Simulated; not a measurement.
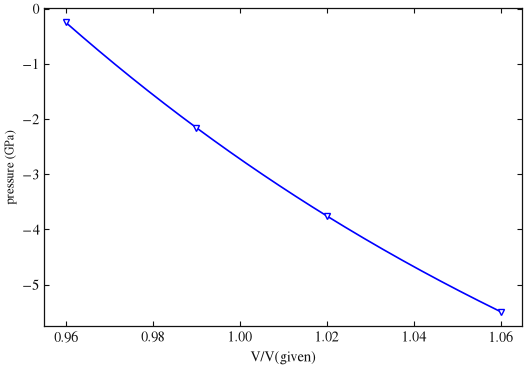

The figure shows the pressure against V/V(given).

Computed with an electronic-structure code: periodic Kohn-Sham DFT of a crystal at fixed atoms, scaled to the stated factor times the given cell; pressure positive in compression, energy less spherical unpolarised free atoms. Level: LDA.

Q: For which of these solids was it computed?
A. AgI, P6_3mc (No. 186), 34.1 Å³/atom
B. CdS, P6_3mc (No. 186), 25.0 Å³/atom
C. MgB₂, P6/mmm (No. 191), 9.7 Å³/atom

A: B, CdS: pressure from −5.490 GPa to −0.252 GPa. The others give: MgB₂, pressure from −12.6 GPa to 1.9 GPa; AgI, pressure from −3.653 GPa to −0.914 GPa.

For AgI, limits of the calculation: field gradient without spin-orbit coupling on heavy atoms; no spin-orbit coupling on heavy atoms; the volumes run don't bracket the minimum of the energy, so any equilibrium value is extrapolated; shape and atomic fractions are frozen while scaling, which makes layered, chain and framework solids too stiff.

For CdS, limits of the calculation: PAW files made with PBE; field gradient without spin-orbit coupling on heavy atoms; the volumes run don't bracket the minimum of the energy, so any equilibrium value is extrapolated; shape and atomic fractions are frozen while scaling, which makes layered, chain and framework solids too stiff.

For MgB₂, limits of the calculation: PAW files made with PBE; no gap: field gradients move with the k mesh; shape and atomic fractions are frozen while scaling, which makes layered, chain and framework solids too stiff.

Timing: 13 timed runs behind this (inputs of 3 to 4 atoms) took 4.3 to 21 s of wall time each (median 12 s), on one thread of Arm Neoverse V1 or Intel Xeon Platinum 8488C (Sapphire Rapids). Launch command: `dft run input.yaml --threads 1 --pin off --max-ram 4096MiB --backend cpu --events-out ev --progress --plain --runs-dir out`. The hosts were shared, and the program was a development build.
